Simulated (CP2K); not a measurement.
## Energy of ScC along an even scaling of the cell

System: ScC (2 atoms in the cell).
Method: Kohn-Sham DFT of a periodic cell, BLYP, GTH-BLYP with UZH-TZVP basis, no spin polarisation (CP2K 2026.2).

The 6 runs differ only in the geometry, by an even scaling of the cell at fixed fractional positions. The structure derives from a Materials Project entry.

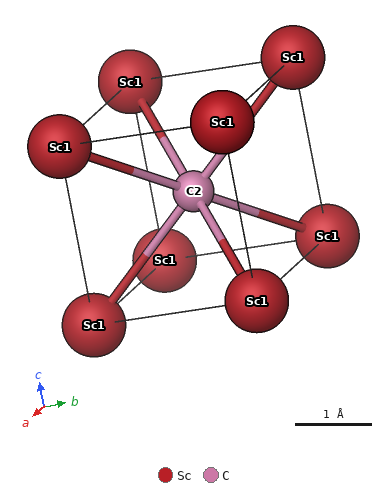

Figure 1. The structure of run 4 (ball-and-stick view of the reduced cell, seen slightly off an axis; atoms are numbered from 1 in the order of the input).

## Input of run 4
```
&GLOBAL
  PROJECT scc_eos
  RUN_TYPE ENERGY_FORCE
  PRINT_LEVEL LOW
&END GLOBAL
&FORCE_EVAL
  METHOD QS
  STRESS_TENSOR ANALYTICAL
  &DFT
    BASIS_SET_FILE_NAME BASIS_MOLOPT_UZH
    POTENTIAL_FILE_NAME GTH_POTENTIALS
    WFN_RESTART_FILE_NAME previous-RESTART.kp
    &MGRID
      CUTOFF 450
      REL_CUTOFF 60
      NGRIDS 4
    &END MGRID
    &QS
      METHOD GPW
      EPS_DEFAULT 1.0E-10
    &END QS
    &KPOINTS
      SCHEME MONKHORST-PACK 10 10 10
      GAMMA_CENTERED T
      SYMMETRY T
      SYMMETRY_BACKEND SPGLIB
    &END KPOINTS
    &SCF
      SCF_GUESS RESTART
      EPS_SCF 1.0E-6
      MAX_SCF 100
      ADDED_MOS 13
      CHOLESKY OFF
      EPS_EIGVAL 1.0E-7
      &DIAGONALIZATION ON
        ALGORITHM STANDARD
      &END DIAGONALIZATION
      &MIXING ON
        METHOD BROYDEN_MIXING
        ALPHA 0.4
        BETA 1.5
        NBUFFER 8
      &END MIXING
      &SMEAR ON
        METHOD GAUSSIAN
        SIGMA [eV] 0.05
      &END SMEAR
    &END SCF
    &XC
      &XC_FUNCTIONAL
        &GGA_X_B88
        &END GGA_X_B88
        &GGA_C_LYP
        &END GGA_C_LYP
      &END XC_FUNCTIONAL
    &END XC
    &PRINT
      &KPOINTS ON
      &END KPOINTS
      &MULLIKEN ON
      &END MULLIKEN
      &MO ON
        ENERGIES T
        OCCUPATION_NUMBERS T
        &EACH
          QS_SCF 0
        &END EACH
        ADD_LAST NUMERIC
      &END MO
    &END PRINT
  &END DFT
  &SUBSYS
    &CELL
      A 3.3437391892 0.0000000000 0.0000000000
      B 1.6811941211 2.8691362814 0.0000000000
      C 1.6622568108 1.0383050856 2.7345937812
      PERIODIC XYZ
    &END CELL
    &COORD
      SCALED
      Sc  0.0000000000 0.0000000000 0.0000000000
      C   0.5000000000 0.5000000000 0.5000000000
    &END COORD
    &KIND Sc
      BASIS_SET TZVP-MOLOPT-PBE-GTH-q11
      POTENTIAL GTH-BLYP-q11
    &END KIND
    &KIND C
      BASIS_SET TZVP-MOLOPT-PBE-GTH-q4
      POTENTIAL GTH-BLYP-q4
    &END KIND
    &PRINT
      &ATOMIC_COORDINATES ON
      &END ATOMIC_COORDINATES
      &CELL ON
      &END CELL
    &END PRINT
  &END SUBSYS
  &PRINT
    &FORCES ON
    &END FORCES
    &STRESS_TENSOR ON
    &END STRESS_TENSOR
  &END PRINT
&END FORCE_EVAL
```

Command:
```bash
OMP_NUM_THREADS=1 cp2k.psmp -i scc_eos.inp -o scc_eos.out
```

Lattice vectors (Å) and fractional positions of run 4:
```
   3.343739    0.000000    0.000000
   1.681194    2.869136    0.000000
   1.662257    1.038305    2.734594
Sc  0.000000  0.000000  0.000000
C   0.500000  0.500000  0.500000
```

Run 3 differs from it as follows:
```diff
-      A 3.3437391892 0.0000000000 0.0000000000
-      B 1.6811941211 2.8691362814 0.0000000000
-      C 1.6622568108 1.0383050856 2.7345937812
+      A 3.2994460376 0.0000000000 0.0000000000
+      B 1.6589240270 2.8311300012 0.0000000000
+      C 1.6402375716 1.0245510809 2.6983697308
```

## Results, with one run withheld

| run | volume per atom (Å³) | free energy per atom, from the lowest run given (meV) | pressure (GPa) |
| --- | --- | --- | --- |
| 1 | 12.089 | 48.69 | 15.13 |
| 2 | 12.346 | 27.74 | 11.04 |
| 3 | 12.603 | ? | ? |
| 4 | 13.117 | 0.00 | 0.98 |
| 5 | 13.375 | 0.66 | −1.76 |
| 6 | 13.632 | 5.51 | −4.24 |

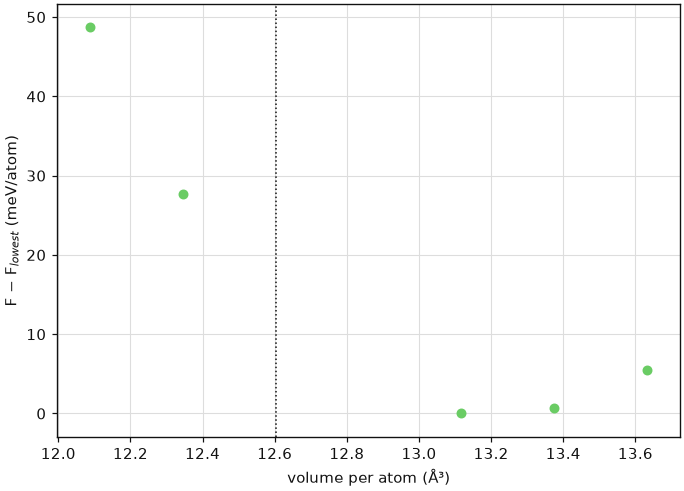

Figure 2. Free energy per atom of the runs given; the dotted line marks run 3.

What should run 3 give?

A cubic polynomial in V^(−2/3) (the Birch–Murnaghan form), fitted to the 5 runs given, misses them by under 0.01 meV per atom. With x = V^(−2/3) − 0.18191 Å⁻², it reads F = 3.2736 + 2424.1 x + 4.1435e+05 x² + 1.2561e+05 x³ (meV per atom). At run 3 it gives 13.03 meV per atom, and the run itself gives 13.03. The slope of the fit gives a pressure −dF/dV of 7.35 GPa there, and the run prints 7.35 GPa. The fit has its minimum at 13.207 Å³ per atom, where V d²F/dV² gives 143 GPa. Cell shape and fractional positions are held, so this is the stiffness under even scaling; the relaxed bulk modulus wasn't computed.

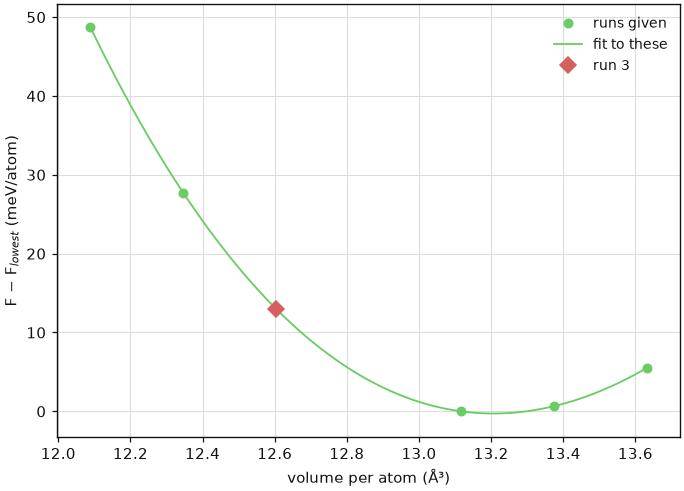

Figure 3. The fit and the withheld run.

## Some lines of the output (run 3)
```
[...]
 CELL_REF| Volume [angstrom^3]:                                        25.205905
  Step     Update method      Time    Convergence         Total energy    Change
  Smearing free energy correction:                             -0.00006232804675
  Fermi energy:                                                 0.33459830098374
  Total energy:                                               -52.27189150759599
  Total energy (extrapolated to sigma->0):                    -52.27186034357261
 MO| E(Fermi):            0.334598 a.u.          9.104883 eV
 MO| Band gap:            0.208410 a.u.          5.671134 eV
 MO| Band gap:            0.167900 a.u.          4.568782 eV
 MO| Band gap:            0.150628 a.u.          4.098810 eV
 MO| Band gap:            0.198664 a.u.          5.405928 eV
 MO| Band gap:            0.214537 a.u.          5.837858 eV
 MO| Band gap:            0.177752 a.u.          4.836886 eV
 MO| Band gap:            0.182822 a.u.          4.974836 eV
```

Cost: 6 timed runs behind this (BLYP single point; inputs of 2 atoms) took 2.6 to 3.5 min of wall time each (median 3.3 min), on one thread of Arm Neoverse V1. The hosts were shared with other jobs.
